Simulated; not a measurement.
# Run report: Ba₂YOsO₆, single-point calculation (part 1 of 2)

The run: single-point calculation of Ba₂YOsO₆ (10 atoms in the cell). Method and program: DFT PBEsol, scalar-relativistic, plane waves, PAW, spin-polarised.

The structure derives from a Materials Project entry. Figures and captions count atoms from 1; the log counts them from 0 in places.

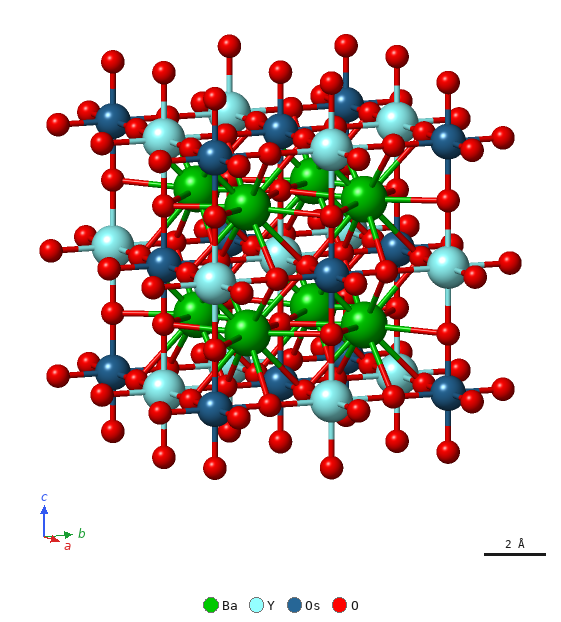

Figure 1. The input geometry (ball-and-stick view of the cell 4 times as large as that of the calculation, set on its symmetry axes, seen slightly off an axis; bonded neighbours outside the cell are drawn too).

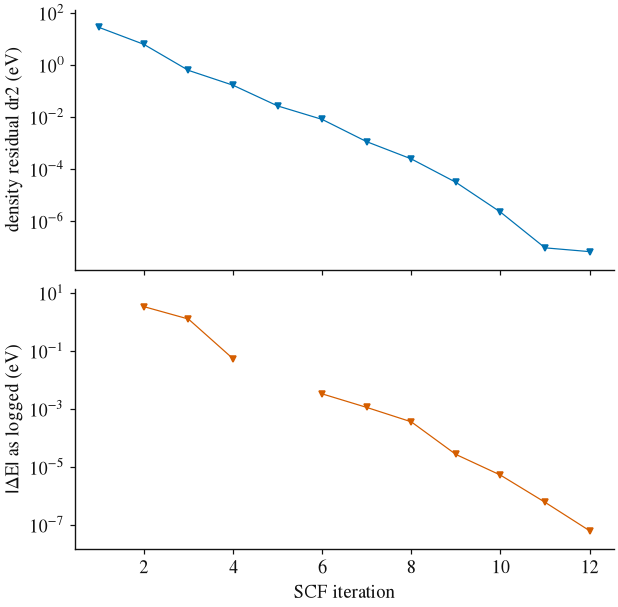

Figure 2. Convergence of the self-consistent field: density residual dr2 and size of the energy change against the SCF iteration. The residual falls at every step.

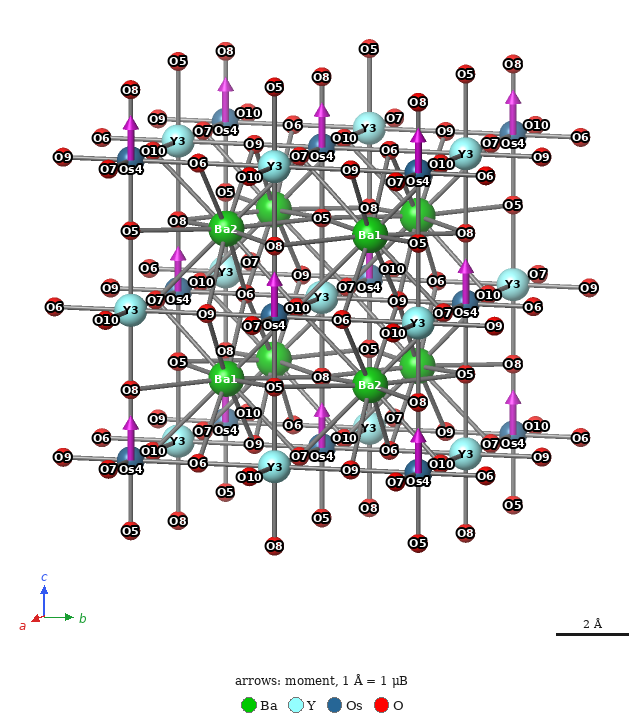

Figure 3. Magnetic moments of the sites as pink arrows (ball-and-stick view of the cell 4 times as large as that of the calculation, set on its symmetry axes, seen slightly off an axis; bonded neighbours outside the cell are drawn too; atoms are numbered from 1 in the order of the input); small moments hardly show. The run is collinear, so the axis drawn is arbitrary. Site moments: Os4 (1.28 μB); all 6 O atoms (0.11 μB). They are counted near the atoms and needn't add up to the moment of the cell.

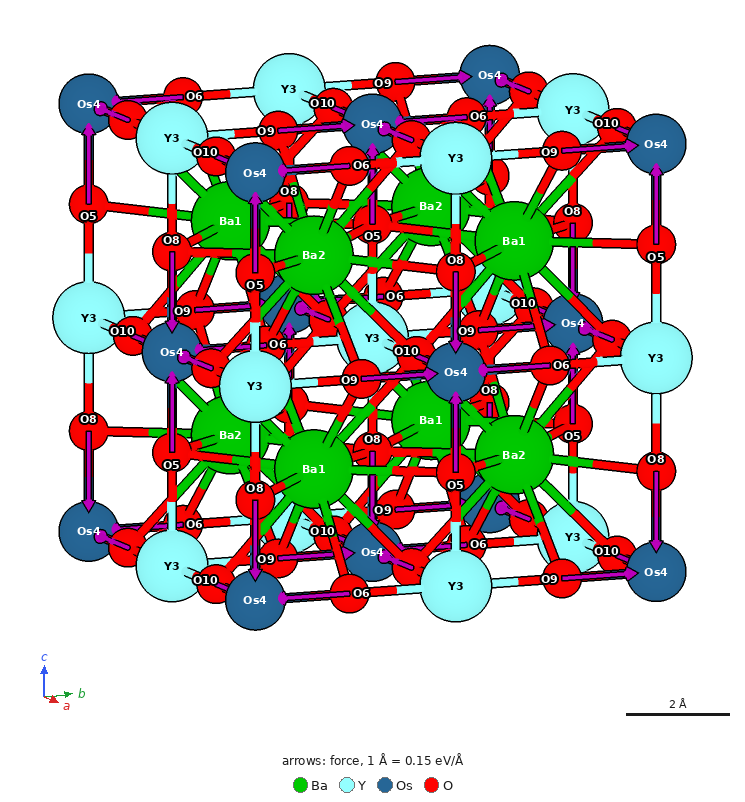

Figure 4. Forces on the atoms as pink arrows (ball-and-stick view of the cell 4 times as large as that of the calculation, set on its symmetry axes, seen slightly off an axis; atoms are numbered from 1 in the order of the input). The largest act on all 6 O atoms (0.25 eV/Å). The geometry is not a stationary point of this energy.

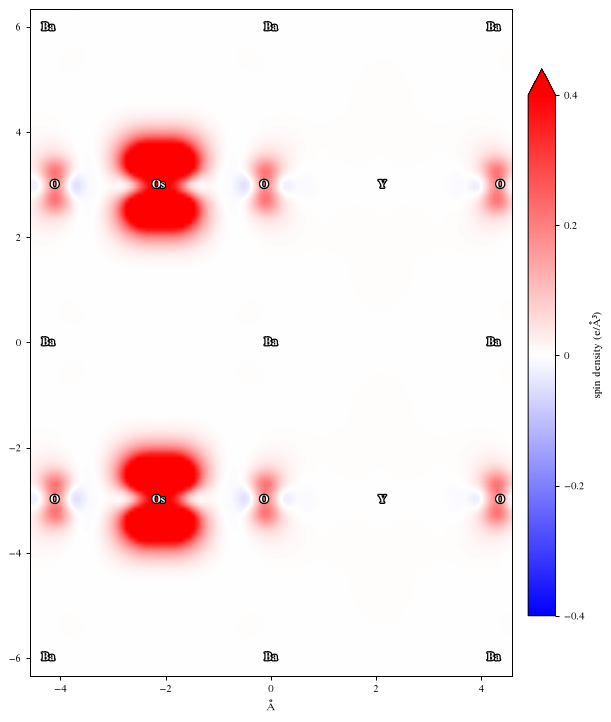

Figure 5. Spin density on the (011) plane of the conventional cell. The section cuts through Ba, Y, Os and O sites. The cell of the calculation (10 atoms) carries 2.9 μB net. In a PAW calculation such maps are meaningful between the atoms, not at the nuclei.

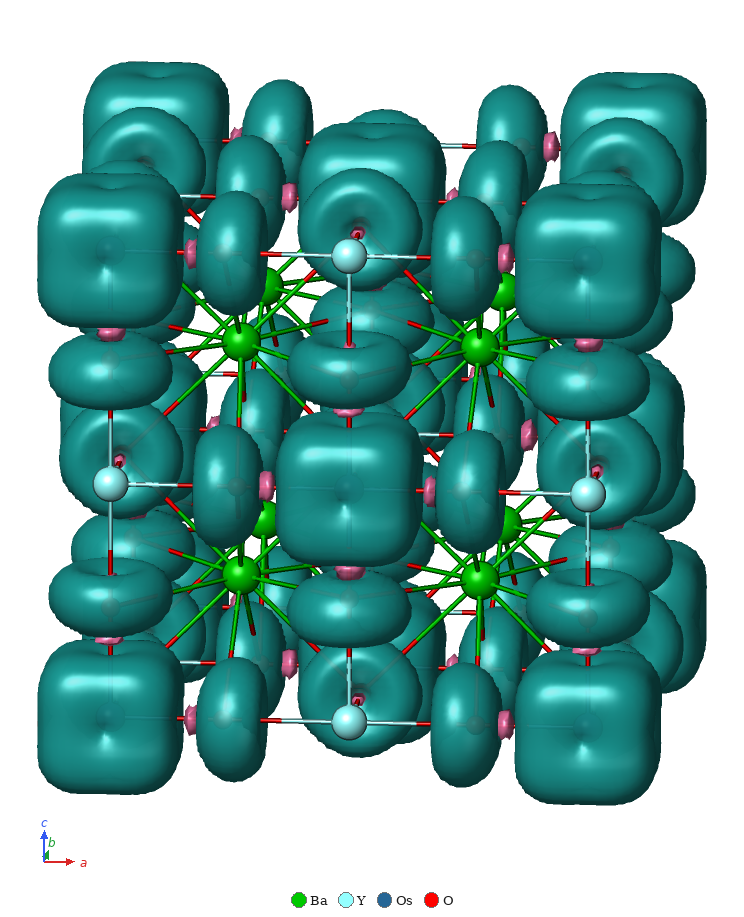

Figure 6. Isosurfaces of the magnetisation density (up minus down) at +0.008 (teal) and −0.008 e/Å³ (pink), seen at an oblique angle. Sticks mark near contacts. The outline is the cell set on symmetry axes. The cell of the calculation (10 atoms) carries 2.9 μB net.

The input and output of the run follow.

Input:
```yaml
crystal:
  lattice:
    - [0.0, 4.23369, 4.23369]
    - [4.23369, 0.0, 4.23369]
    - [4.23369, 4.23369, 0.0]
  atoms:
    - { symbol: Ba, position: [0.75, 0.75, 0.75] }
    - { symbol: Ba, position: [0.25, 0.25, 0.25] }
    - { symbol: "Y", position: [0.5, 0.5, 0.5] }
    - { symbol: Os, position: [0.0, 0.0, 0.0], spin: 1.0 }
    - { symbol: O, position: [0.765022, 0.765022, 0.234978] }
    - { symbol: O, position: [0.234978, 0.765022, 0.234978] }
    - { symbol: O, position: [0.765022, 0.234978, 0.234978] }
    - { symbol: O, position: [0.234978, 0.234978, 0.765022] }
    - { symbol: O, position: [0.765022, 0.234978, 0.765022] }
    - { symbol: O, position: [0.234978, 0.765022, 0.765022] }
magnetization:
  spin_polarized: true
basis:
  ecutwfc: 420
  fft_grid_basis: typed
kpoints:
  mp_grid: { grid: [6, 6, 6] }
hamiltonian:
  xc: pbesol
  pseudopotentials: { kind: paw }
scf:
  occupations: { method: gaussian, width: 0.05 }
output:
  forces: true
  stress: true
  eigenvalues: true
  bader: true
  write_density: true
  volumetric_format: npy
  populations: true
  elf: true
```

Command:
```bash
dft run input.yaml --threads 2 --pin off --max-ram 4096MiB --backend cpu --events-out ev --progress --plain --runs-dir out
```

Log:
```
Engine: dft, aarch64-unknown-linux-gnu
Pseudopotentials: kind: paw
Pseudopotential: Ba, paw, valence charge 10, recommended cutoff 420 eV (normal), Ba.paw
Pseudopotential: Y, paw, valence charge 11, recommended cutoff 420 eV (normal), Y.paw
Pseudopotential: Os, paw, valence charge 16, recommended cutoff 420 eV (normal), Os.paw
Pseudopotential: O, paw, valence charge 6, recommended cutoff 420 eV (normal), O.paw
Functional definition: PBEsol
  exchange = pbesol_x
  correlation = pbesol_c
Crystal: 10 atoms, lattice volume = 151.770 Å³
Basis set: ecut = 420 eV, 2975 PW (Γ), exchange–correlation on 90×90×90 points (8 copies of the dense FFT grid, shifted against one another)
Bands: 52, of which v1, the nominal top of the filled ones, is band 42 counted from 1 (41 counted from 0)
Symmetry: 48 space group operations
Space group: Fm-3m (ITA 225), of the structure as read, at distance tolerance 5.3e-5 Å
Magnetic group: BNS 225.116 (UNI 1618), of the structure as read, at distance tolerance 5.3e-5 Å
k-points: 16 of 216
Non-local potential: Ba, projectors of the file, l = 0: 3, l = 1: 2, l = 2: 2, l = 3: 2
Non-local potential: Y, projectors of the file, l = 0: 3, l = 1: 2, l = 2: 2, l = 3: 1
Non-local potential: Os, projectors of the file, l = 0: 3, l = 1: 2, l = 2: 2, l = 3: 1
Non-local potential: O, projectors of the file, l = 0: 2, l = 1: 2, l = 2: 1
PAW form: soft (Blöchl's): semilocal exchange-correlation on the pseudo side does not see the compensation charge
PAW frozen core: Ba, regenerated for the run's functional, and the local potential with it (the file was generated under x = pbe(κ = 0.804, μ = 0.2195149727645171), c = pbe(β = 0.06672455060314922))
PAW frozen core: Y, regenerated for the run's functional, and the local potential with it (the file was generated under x = pbe(κ = 0.804, μ = 0.2195149727645171), c = pbe(β = 0.06672455060314922))
PAW frozen core: Os, regenerated for the run's functional, and the local potential with it (the file was generated under x = pbe(κ = 0.804, μ = 0.2195149727645171), c = pbe(β = 0.06672455060314922))
PAW frozen core: O, regenerated for the run's functional, and the local potential with it (the file was generated under x = pbe(κ = 0.804, μ = 0.2195149727645171), c = pbe(β = 0.06672455060314922))
PAW one-centre angular grid: Ba, 194 points (default); XC on 64 Gauss nodes
PAW one-centre angular grid: Y, 590 points (default); XC on 64 Gauss nodes
PAW one-centre angular grid: Os, 590 points (default); XC on 64 Gauss nodes
PAW one-centre angular grid: O, 110 points (default); XC on 64 Gauss nodes
Initial density: superposition of atomic densities (chi_scale 0.1, normalization cell, long waves kept (reshape's long-wave potential 0.01 eV rms))
Starting moments: Σ|m| = 1 μB on 1 of 10 sites
Initial wavefunctions: pseudopotential atomic-orbital guess
Functional: x = pbesol(κ = 0.804, μ = 0.12345679012345678), c = pbesol(β = 0.046)
```

The run behind this (10 atoms in its input) took 86 s on 2 threads of Arm Neoverse N1, with a peak memory of 0.62 GiB. The host was shared with other jobs. The program was a development build.
